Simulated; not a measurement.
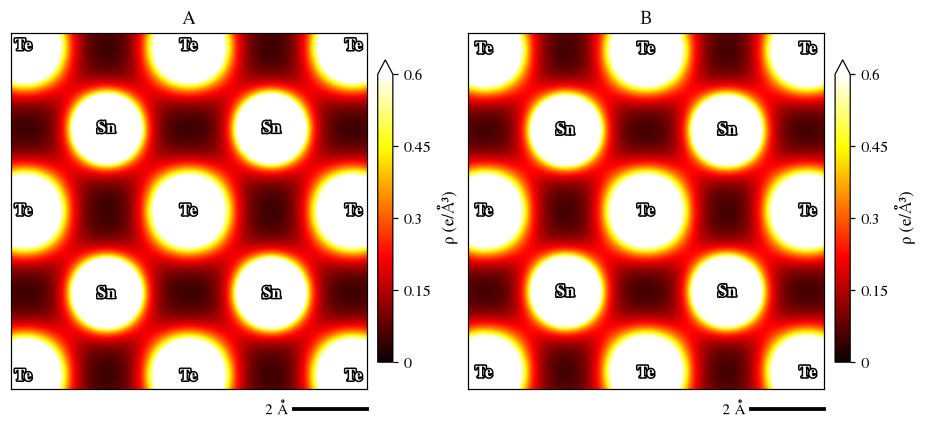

SnTe. The valence pseudo-density of two cells that differ in size, on the (110) plane of each (indices in the axes of the calculation cell), at one length scale and on one colour scale; one has 30.7 and the other 32.5 Å³ an atom.

Method: Kohn-Sham DFT of a periodic cell, rPW86-PBE with rVV10, built-in PAW.

The larger cell:

```
CELL_PARAMETERS angstrom
0.00000 3.19231 3.19231
3.19231 0.00000 3.19231
3.19231 3.19231 0.00000
ATOMIC_POSITIONS crystal
Te 0.50000 0.50000 0.50000
Sn 0.00000 0.00000 0.00000
```

The smaller cell: a = 4.426 Å, b = 4.426 Å, c = 4.426 Å, α = 60.00°, β = 60.00°, γ = 60.00°.

Question: Which panel shows the smaller cell, and what does the compression change?

Answer: Panel B is the smaller cell, by 6 % in volume. From the larger cell to the smaller, the shortest Sn–Te contact goes from 3.19 to 3.13 Å, and the density at its midpoint from 0.21 to 0.23 e/Å³; the pressure goes from 1.6 to 4.8 GPa.

Of two timed runs behind this (inputs of 2 atoms), the shorter needed 2.9 s of wall time and the longer 3.3 s, on 2 threads of Intel Xeon Platinum 8259CL (Skylake/Cascade Lake). The hosts were shared, so the times are rough. The program was a development build.
